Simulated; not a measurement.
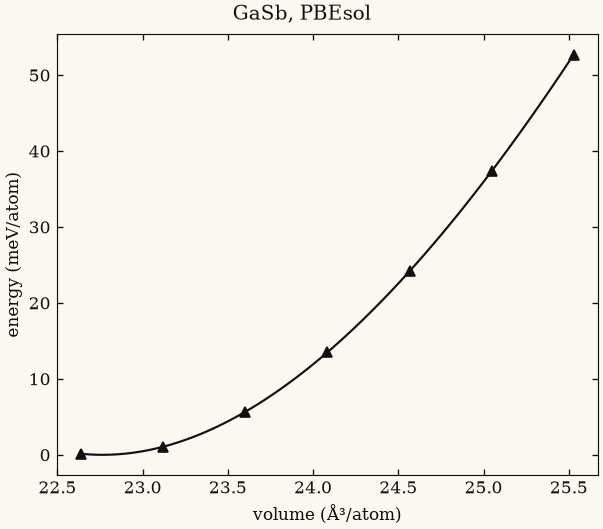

Plotted: energy against volume for GaSb, space group Immm (No. 71).

Structure:
```cif
data_structure
_symmetry_space_group_name_H-M 'P 1'
_symmetry_Int_Tables_number 1
_cell_length_a 4.2365
_cell_length_b 4.2365
_cell_length_c 4.2365
_cell_angle_alpha 136.906
_cell_angle_beta 101.690
_cell_angle_gamma 93.850
_cell_volume 48.17
loop_
_atom_site_label
_atom_site_type_symbol
_atom_site_fract_x
_atom_site_fract_y
_atom_site_fract_z
_atom_site_occupancy
Sb1 Sb 0.50000 0.50000 0.00000 1
Ga1 Ga 0.00000 0.00000 0.00000 1
```

How it was computed, with an electronic-structure code: all-electron LAPW DFT, no spin polarisation; energies at scaled volumes of the given cell, shape and fractions fixed, counted from the fit's minimum, third-order Birch-Murnaghan fit. Level: PBEsol.

- k mesh: 10×10×10
- occupations: Fermi–Dirac
- smearing width: 0.05 eV
- potentials: all electron LAPW, scalar relativistic
- program settings: basis error eV/atom 0.001

This calculation gives: equilibrium volume 22.76 Å³/atom and bulk modulus 63.3 GPa.

Now the level changes from PBEsol to r2SCAN. What happens?

The equilibrium volume rises from 22.76 to 23.33 Å³/atom (+2.5 %) and the bulk modulus falls from 63.3 to 60.6 GPa (−4.3 %).

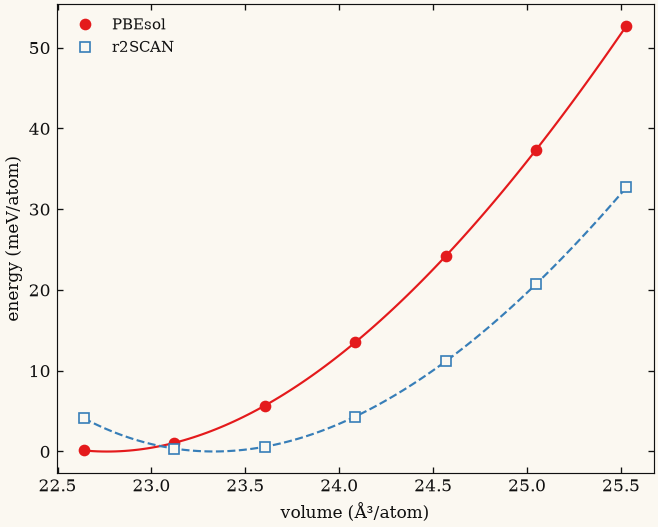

The two results together.

For both, limits of the calculation: shape and atomic fractions are frozen while scaling, which makes layered, chain and framework solids too stiff.

V0 and the bulk modulus come from third-order Birch–Murnaghan fits.

Wall-clock times with 2 atoms in the input: PBEsol equation of state, 2.4 min; r2SCAN equation of state, 3 min. They ran on one thread of Intel Xeon Platinum 8559C (Emerald Rapids). The times give a sense of scale, and aren't a controlled comparison. The hosts were shared, so the times are rough. The program was a development build.
